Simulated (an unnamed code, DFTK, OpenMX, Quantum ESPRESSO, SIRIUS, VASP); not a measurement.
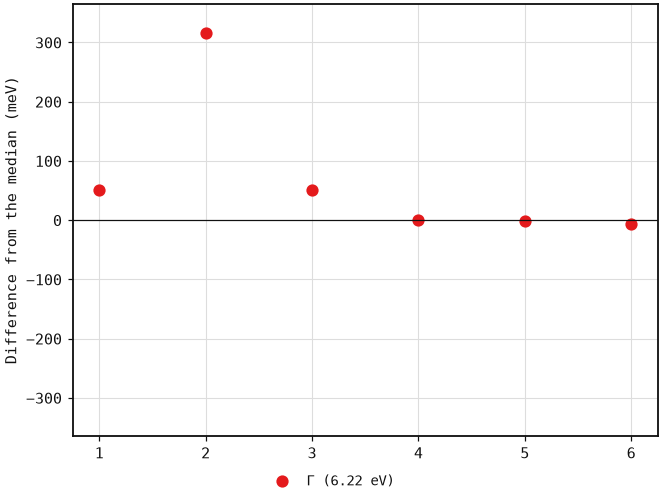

Lowest conduction level at Γ, counted from the valence-band top at Γ, for corundum-type Al2O3, space group R-3c, 10 atoms in the primitive cell; a = 4.760 Å, c = 12.996 Å (hexagonal axes). Six programs ran PBE (no spin polarisation, no spin-orbit coupling) on the same cell and 7×7×7 k mesh. The plot shows each result less the median of the plane-wave runs, which the legend gives. The cell is at 7 GPa in the unnamed code.

**The programs are the unnamed code, DFTK, OpenMX, Quantum ESPRESSO, SIRIUS and VASP. Which number lies farthest out, and which program is it likely to be?**

Number 2, off by +317 meV at Γ; it is OpenMX (local basis). The numbers: 1 DFTK; 2 OpenMX; 3 SIRIUS; 4 the unnamed code; 5 VASP; 6 Quantum ESPRESSO.

The plane-wave programs (unnamed code, SIRIUS, VASP, DFTK and Quantum ESPRESSO) agree within 58 meV at this point. OpenMX departs by +317 meV (at Γ).

```
         program         kind  valence electrons  Γ (eV)
            DFTK  plane waves                 48   6.268
          OpenMX  local basis                 48   6.534
          SIRIUS  plane waves                 48   6.268
         unnamed  plane waves                 48   6.217
            VASP  plane waves                 48   6.216
Quantum ESPRESSO  plane waves                 48   6.211
```

Settings. dojo.nc.sr.pbe.v0_4_1.standard.upf (PBE), 1143 eV cutoff, Fermi-Dirac smearing of 0.05 eV (DFTK). OpenMX 2013 PBE set, Al7.0-s2p2d1, O6.0-s2p2d1, grid cutoff 400 Ry, Fermi-Dirac smearing of 0.05 eV (OpenMX 3.8.5). PseudoDojo 0.4.1 PBE standard (scalar relativistic), 1152 eV cutoff, Fermi-Dirac smearing of 0.05 eV (SIRIUS). Unnamed-code PAW, 420 eV cutoff, Fermi-Dirac smearing of 0.05 eV (unnamed code). VASP PAW PBE potentials, release 64 (Al, O), 520 eV cutoff, Fermi-Dirac smearing of 0.05 eV (VASP 6.6.1). SSSP 1.3 efficiency PBE, 748 eV cutoff, Fermi-Dirac smearing of 0.05 eV (Quantum ESPRESSO).

LDA, GGA and most meta-GGA functionals understate gaps. OpenMX: the basis of atomic orbitals isn't converged, which shifts gaps and empty levels.

Run times:

- unnamed code: 2.3 s of wall time on 4 threads of an Arm Neoverse V2, started by `dft run input.yaml --threads 4 --pin off --max-ram 11264MiB --backend cpu --events-out ev --progress --plain --runs-dir out`.
- DFTK: started by `julia --threads=1 run.jl`.
- OpenMX: started by `openmx Al2O3.dat -nt 1 > Al2O3.std`.
- Quantum ESPRESSO: started by `OMP_NUM_THREADS=1 pw.x -in pw.in > pw.out`.
- VASP: started by `mpirun -np 1 vasp_std > vasp.out`.

Each run was timed once on a host shared with other jobs, which can slow it. A run may also have computed things that aren't shown. The unnamed code was a development build. Quantum ESPRESSO was version 7.5.
